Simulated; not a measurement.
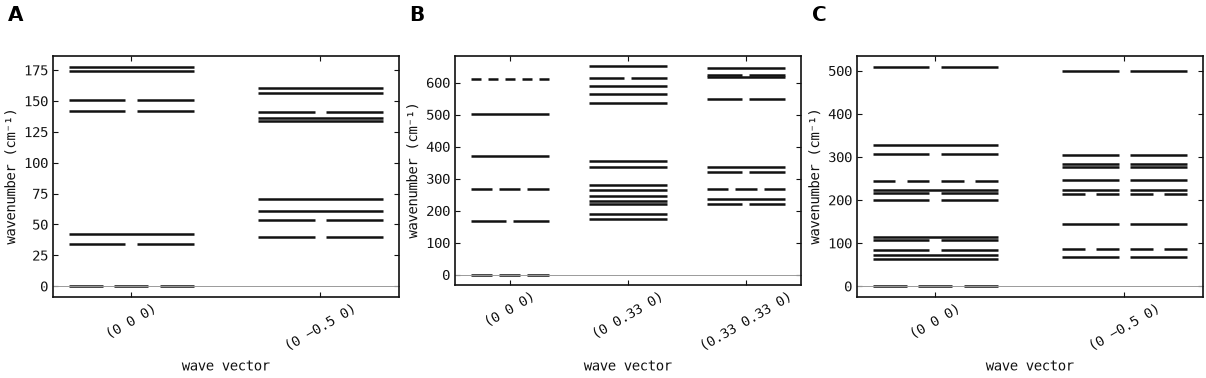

Each panel shows the phonon frequencies at several wave vectors (in fractions of the reciprocal vectors of the given cell) for one of these solids: HfS₃, P2_1/m (No. 11), 23.0 Å³/atom; Sb, P-3m1 (No. 164), 37.9 Å³/atom; Ti₃C₂, P-3m1 (No. 164), 12.2 Å³/atom.

Method: harmonic phonon frequencies at the irreducible points of a q mesh with atoms at rest in the given cell, q in fractions of the reciprocal cell vectors, no long-range term at q = 0, imaginary frequencies are negative, the first points where there are many; plane waves with PAW datasets. Level: PBE, no spin polarisation.

> Match the panels to the solids.

A is Sb (modes from 0.0 to 177.5 cm⁻¹); B is Ti₃C₂ (modes from 0.0 to 650.2 cm⁻¹); C is HfS₃ (modes from 0.0 to 509.8 cm⁻¹).

For HfS₃, limits of the calculation: response not fully shown to be converged on the k mesh; vibrations at or below zero.

For Sb, limits of the calculation: levels loosely converged; metal sensitive to the k mesh; vibrations at or below zero.

For Ti₃C₂, limits of the calculation: metal sensitive to the k mesh.

Run times: 3 timed runs behind this (PBE phonon) took 30 to 41 min of wall time each, on one thread of various AMD EPYC and Intel Xeon processors. Launch command of the longest: `dft run input.yaml --threads 1 --pin off --max-ram 2560MiB --backend cpu --events-out ev --progress --plain --runs-dir out`. The hosts were shared, and the program was a development build.
